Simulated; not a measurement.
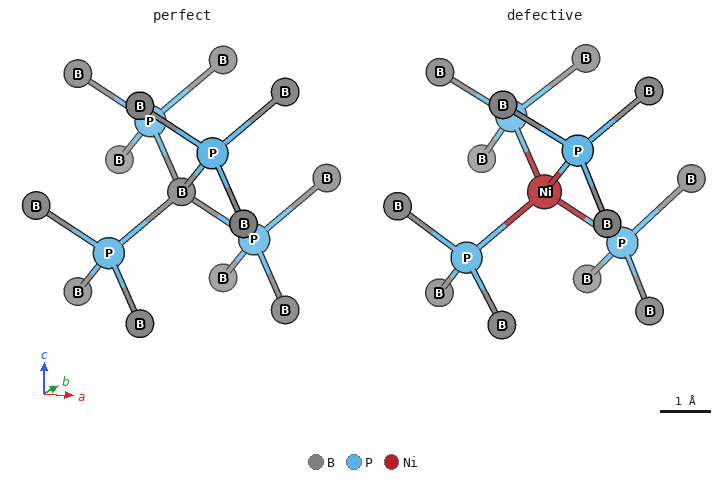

Left: perfect BP. Right: the same region with one point defect, after relaxing the atoms in a supercell of 32 sites. A ball-and-stick model of the atoms within 3.3 Å of one point, seen slightly off an axis.

The calculation used DFT PBE, scalar-relativistic, plane waves, PAW. Settings: plane-wave cutoff 420 eV; k-point mesh 2 × 2 × 2; occupations gaussian; smearing width 0.01 eV; mesh shifted by (0.5, 0.5, 0.5); collinear spin. The cell is small and the k-mesh coarse, so the numbers are rough. A uniform background neutralises the charged cell. The axes drawn are those of the host's conventional cell.

What kind of defect was made?

A boron atom is replaced by nickel.

The charge state of the cell is −1.

How does the lattice respond?

In the host the B atom has 4 P at 1.97 Å; the Ni atom ends with 4 P at 2.11 Å. Of the host's atoms, a phosphorus atom moves furthest from its site, by 0.14 Å.

Wall time of the runs with 32 atoms in the input, where recorded: PBE single point, 1.7 s on 4 threads of Arm Neoverse V2; PBE relaxation, 36 s on 4 threads of Arm Neoverse V1. This isn't a like-for-like benchmark. The machines were shared, and the program was a development build.
